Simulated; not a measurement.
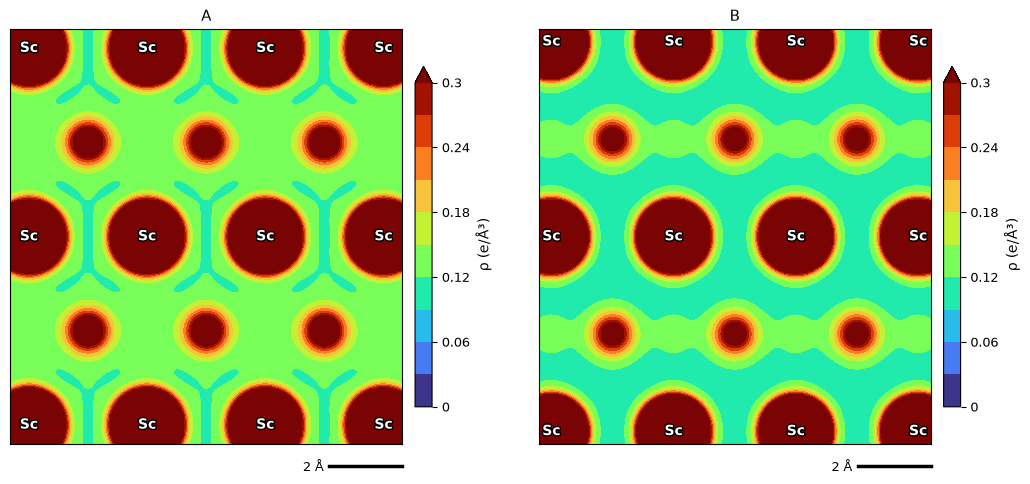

Sc. The valence charge density (pseudo) of two cells that differ in size, on the (100) plane of each (indices in the axes of the calculation cell), at one length scale and on one colour scale; one has 23.5 and the other 26.0 Å³ an atom.

The calculation used an electronic-structure code, Kohn-Sham DFT of a periodic cell, exchange-only PBE, built-in PAW.

The density is the valence pseudo-density of a PAW calculation; it isn't the true density close to the nuclei.

The larger cell:

```xyz
2
Lattice="3.3525 0.0000 0.0000 -1.6763 2.9034 0.0000 0.0000 0.0000 5.3427" Properties=species:S:1:pos:R:3 pbc="T T T"
Sc    1.6763    0.9678    4.0070
Sc    0.0000    1.9356    1.3357
```

The smaller cell: a = 3.241 Å, b = 3.241 Å, c = 5.166 Å, α = 90.00°, β = 90.00°, γ = 120.00°.

Q: Which panel shows the smaller cell, and what does the compression change?

A: Panel A is the smaller cell, by 10 % in volume. From the larger cell to the smaller, one Sc–Sc contact goes from 3.35 to 3.24 Å, and the density at its midpoint from 0.1 to 0.12 e/Å³; the pressure goes from 3.8 to 10 GPa.

Timing: of two timed runs behind this (inputs of 2 atoms), the shorter needed 23 s of wall time and the longer 26 s, on one thread of Arm Neoverse V1. Launch command: `dft run input.yaml --threads 1 --pin off --max-ram 2560MiB --backend cpu --events-out ev --progress --plain --runs-dir out`. The hosts were shared, so the times are rough. The program was a development build.
